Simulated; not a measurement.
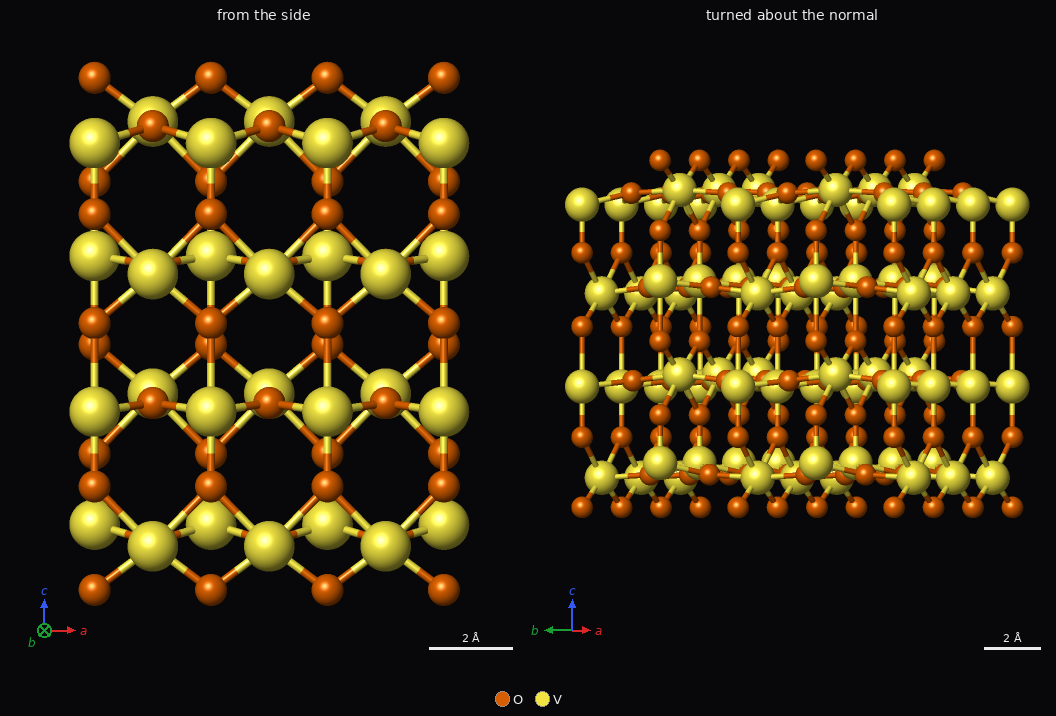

A ball-and-stick picture of a periodic slab, seen from the side and turned about the normal. The surface normal points up in side views; the vacuum is left out. 3×2 cells are drawn in the plane, with atoms at the edges repeated.

The cell holds 8 V, 16 O. The slab was cut from bulk VO2 (P4_2/mnm).

**Which elements lie outermost on each side?**

The top face ends in O, the bottom face in O. The two faces are alike.

**What is the slab's thickness, atom centre to atom centre?**

About 12 Å from the lowest to the highest atom.

**Which (hkl) is this?**

(1 1 0).

Electronic-structure method: DFT PBE, scalar-relativistic, plane waves, PAW. Parameters: a kinetic-energy cutoff of 420 eV, the zone sampled with 12×6×1 points, Gaussian smearing of 0.1 eV, collinear spins.

**How much energy takes an electron from the Fermi level to the vacuum on each side?**

5.44 eV on both faces.

Starting structure: a structure based on an entry of the Crystallography Open Database, from which, or from its relaxed cell, a slab was cut. The atoms were relaxed in a fixed cell with DFT PBE, scalar-relativistic, plane waves, PAW.

A run of the PBE relaxation behind this (24 atoms in its input) took 17 min of wall time on 4 threads of Intel Xeon Platinum 8488C (Sapphire Rapids), with a peak memory of 3.3 GiB. The command was `dft run input.yaml --threads 4 --pin off --max-ram 8192MiB --backend cpu --events-out ev --progress --plain --runs-dir out`. The host was shared with other jobs. The program was a development build.
